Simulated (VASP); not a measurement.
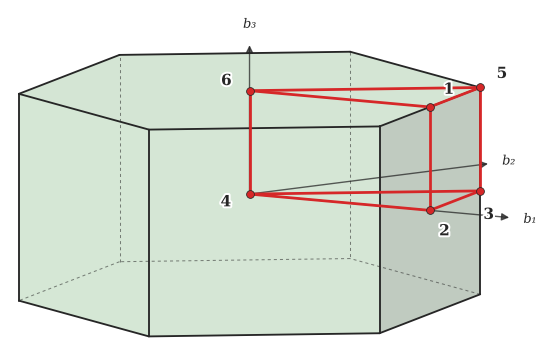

For GaP, the end point of a relaxation with VASP Kohn-Sham DFT of a periodic cell, MS2, VASP PAW PBE potentials, recommended (VASP): the first Brillouin zone of a primitive hexagonal lattice (hP; extended symbol hP2) is drawn with its special points numbered. All values are computed from the atomic coordinates in the standard setting (tolerance 0.002 Å).

a = 3.834 Å, b = 3.834 Å, c = 6.317 Å, α = 90.00°, β = 90.00°, γ = 120.00°.

Labels and path follow the convention of Hinuma et al. (2017), as computed by seekpath; the arrows show the directions of the reciprocal primitive vectors b₁, b₂, b₃, in which coordinates are given.

Which special point is each number?

```json
{"no.": "1", "label": "L", "coordinates": "(1/2, 0, 1/2)"}
{"no.": "2", "label": "M", "coordinates": "(1/2, 0, 0)"}
{"no.": "3", "label": "K", "coordinates": "(1/3, 1/3, 0)"}
{"no.": "4", "label": "Γ", "coordinates": "(0, 0, 0)"}
{"no.": "5", "label": "H", "coordinates": "(1/3, 1/3, 1/2)"}
{"no.": "6", "label": "A", "coordinates": "(0, 0, 1/2)"}
```

Cost: the MS2 cell relaxation behind this (4 atoms in its input) took 14 min of wall time on one MPI rank of AMD EPYC 9R45 (Zen 5). Command: `mpirun -np 1 vasp_std > vasp.out`. The host was shared, so the time is rough.
